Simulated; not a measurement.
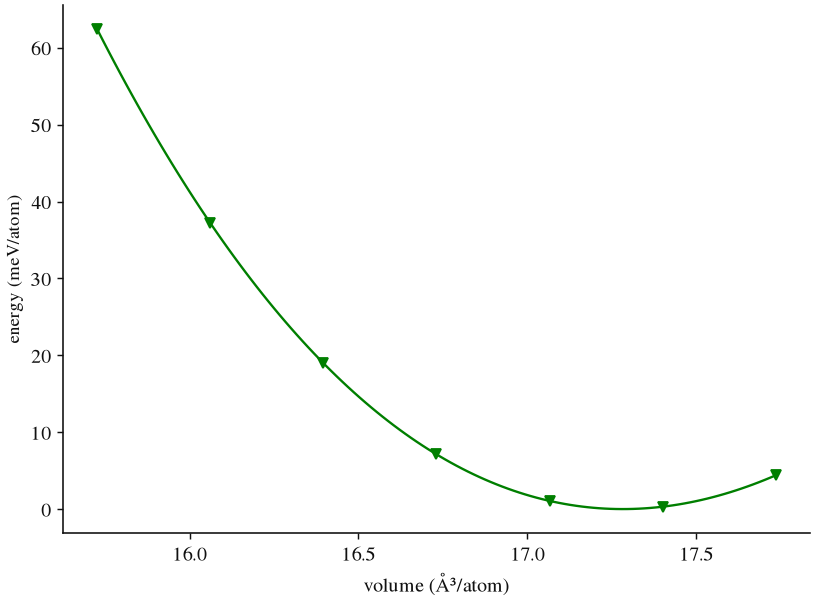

Plotted: energy against volume for Ti, space group Fm-3m (No. 225).

Cell as given: a = 2.871 Å, b = 2.871 Å, c = 2.871 Å, α = 60.00°, β = 60.00°, γ = 60.00°; 1 atom.

How it was computed, with an electronic-structure code: plane-wave DFT, no spin polarisation; energies at scaled volumes of the given cell, shape and fractions fixed, counted from the fit's minimum, third-order Birch-Murnaghan fit. Level: HSE06.

- k mesh: 6×6×6
- occupations: Fermi–Dirac
- smearing width: 0.05 eV
- potentials: built-in PAW
- wave cutoff: 420 eV
- density cutoff: 1680 eV

Tabulate the plotted points.

```tsv
volume (Å³/atom)	energy (meV/atom)
15.73	62.41
16.06	37.21
16.40	19.00
16.73	7.12
17.07	1.08
17.40	0.30
17.73	4.38
```

Note: coarse k mesh.

Timing: a run of the HSE06 equation of state behind this needed 65 s (wall time) on 2 threads of AMD EPYC 7R13 (Zen 3). The host was shared with other jobs. The program was a development build.
